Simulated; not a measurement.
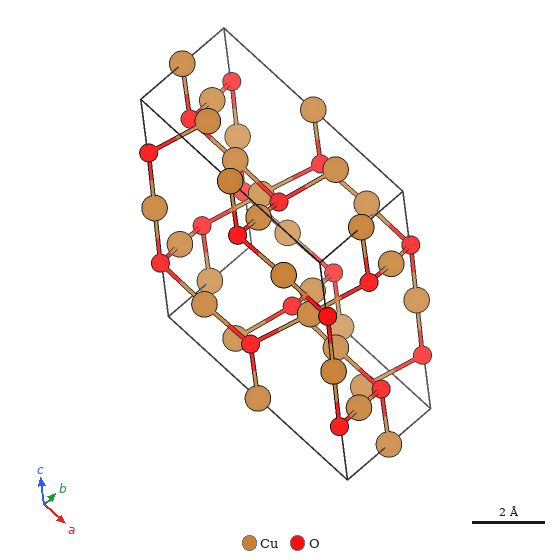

An orthographic ball-and-stick view of the structure, slightly off an axis. The box is the supercell; atoms on or close to its faces, edges and corners are drawn wherever they repeat. The host is Cu2O, in a cell of 24 sites, and the cell is neutral.

### Which defect is modelled here, and what are its neighbours?

A copper vacancy. Around the empty site lie two O at about 1.8 Å.

The numbers come from an electronic-structure code, DFT PBE, scalar-relativistic, plane waves, PAW, using 420 eV cutoff, k-grid 3×3×3, Gaussian smearing of 0.02 eV, collinear spins.

### Is there a net spin in the supercell?

No net moment in this solution.

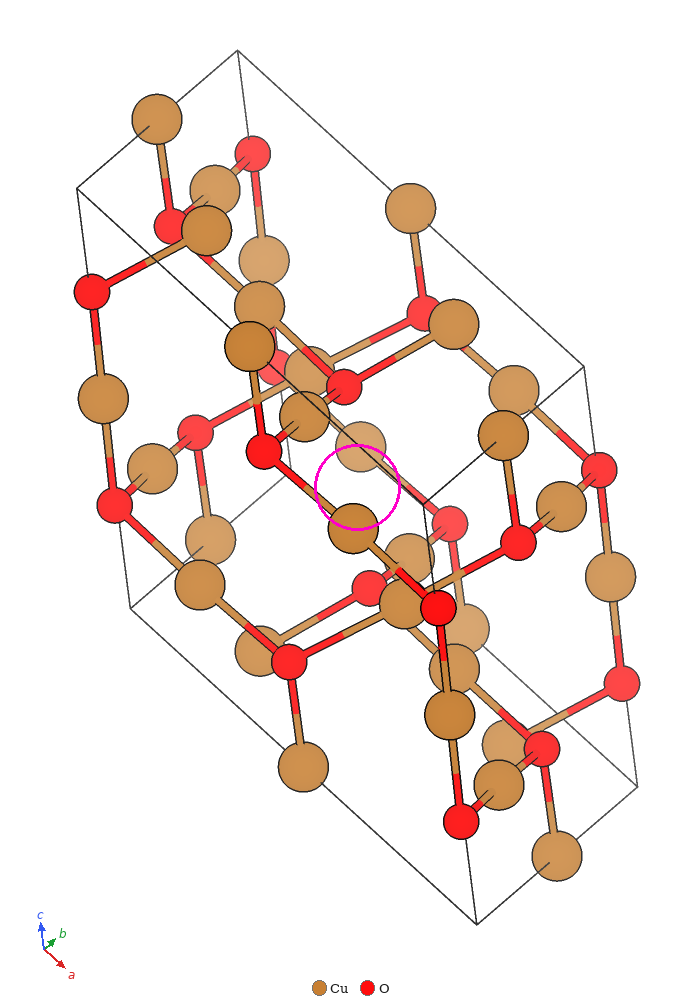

The same cell with a ring at the defect's site.

The atoms were relaxed in the host's cell with DFT PBE, scalar-relativistic, plane waves, PAW.

Time and hardware: the PBE relaxation behind this (23 atoms in its input) took 9.1 min on 4 threads of Intel Xeon at 2.7 GHz, with a peak memory of 2.3 GiB. The machine was shared, so the time is rough. The program was a development build.
